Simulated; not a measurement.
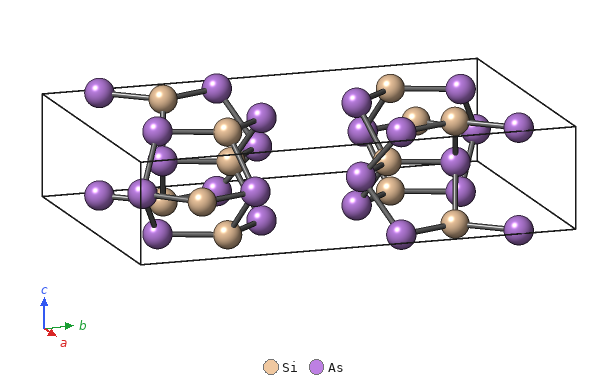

The crystal in a ball-and-stick representation, seen slightly off an axis. One conventional unit cell is outlined, and atoms on its boundary appear in each equivalent place.

Unit-cell dimensions: a = 10.56 Å, b = 16.03 Å, c = 3.68 Å, α = 90.00°, β = 90.00°, γ = 90.00°.

The composition is SiAs2.

Q: Describe the coordination of Si.

A: Each Si has four As in a distorted tetrahedral arrangement at about 2.4 Å.

Q: What is the topology of the bonding, in broad terms?

A: The contacts within bonding distance build SiAs2 layers parallel to (010).

The cell started as a structure listed in the Materials Project. The geometry was optimised with DFT PBE, scalar-relativistic, plane waves, PAW.

Timing: the PBE cell relaxation behind this (24 atoms in its input) took 11 min (wall time) on 4 threads of Arm Neoverse V2, with a peak memory of 3.6 GiB. The host was shared, so the time is rough. The program was a development build.
